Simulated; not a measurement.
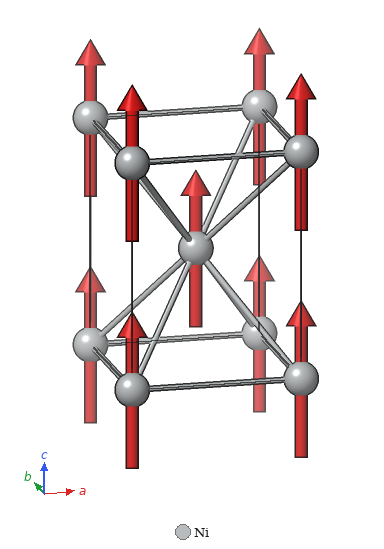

Structure drawing (ball-and-stick), viewed slightly off an axis. The wireframe shows the simulation cell. Arrows are the site magnetic moments above 0.25 μB; longer means larger, and red and blue are up and down (without spin-orbit coupling the axis itself is arbitrary).

This is the state reached for Ni. All computed values are from DFT PBEsol, scalar-relativistic, plane waves, PAW. Settings: E_cut = 420 eV, k-grid 22×22×16, Gaussian smearing of 0.1 eV, collinear spins.

Read the magnetic state from the picture.

Answer. Ferromagnetic (within this cell). Site moments: 2 Ni +0.7 μB. The net spin moment of the whole cell is 1.3 μB.

Origin of the cell: a structure as deposited in the Crystallography Open Database. It was relaxed with the program, DFT PBEsol, scalar-relativistic, plane waves, PAW under a constraint or pressure on the cell, so some stress remains.

Run time: the PBEsol cell relaxation behind this (2 atoms in its input) took 3 min on one thread of Intel Xeon Platinum 8488C (Sapphire Rapids), with a peak memory of 0.86 GiB. The host was shared, and the program was a development build.
